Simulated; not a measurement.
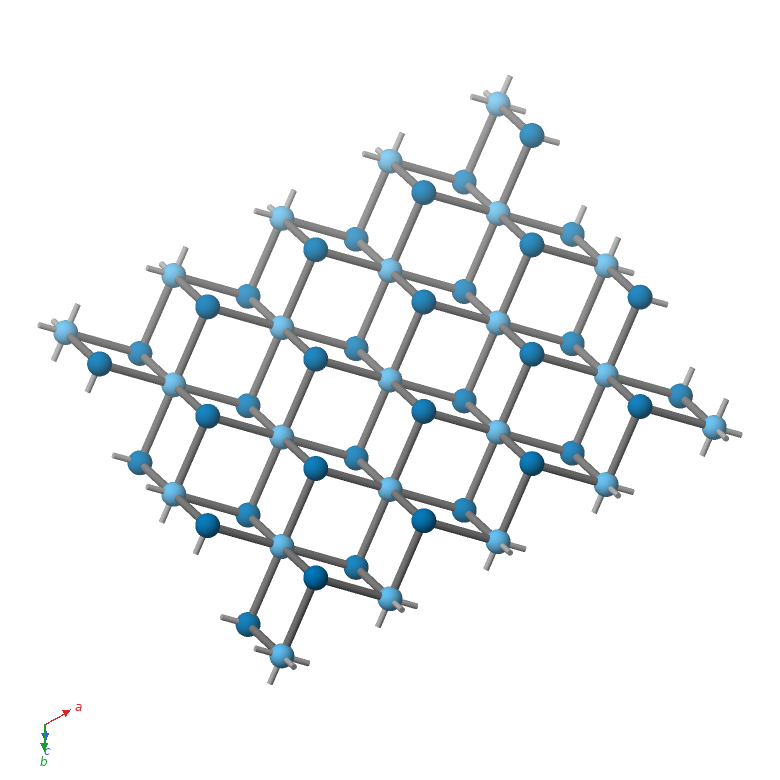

The picture shows a finite piece of the underlying net of a crystal structure, nodes on the atoms' positions. Nodes are coloured by topological kind. One layer is drawn. Short stubs are edges that leave the cut-out.

What net is this?

Answer. A binodal (3,6)-connected, two-periodic (layers) net. It is the kgd net, known from the layers of CdI2 (1T type).

Give point symbol and coordination sequence of each kind of node.

Answer. 3-connected node: 4^3, sequence 3, 12, 9, 24, 15, 36; 6-connected node: 4^6.6^6.8^3, sequence 6, 6, 18, 12, 30, 18.

Where the net comes from. LiCrO₂ (space group R-3m, No. 166). Coordinates: a calculation's input that goes back to an entry of the Crystallography Open Database (an earlier step may have relaxed or displaced it). Bonds are taken as Cr–O below 2.2 Å; Li is left out of the net, as the electropositive filling of the structure; no other contact counts. Simplification: prune 0- and 1-connected atoms, fold 2-connected ones into links. O is a 3-connected node; Cr is a 6-connected node, in the ratio 2:1.

The run behind this (4 atoms in its input) needed 11 min of wall time on one thread (processor not recorded). The program was a development build.
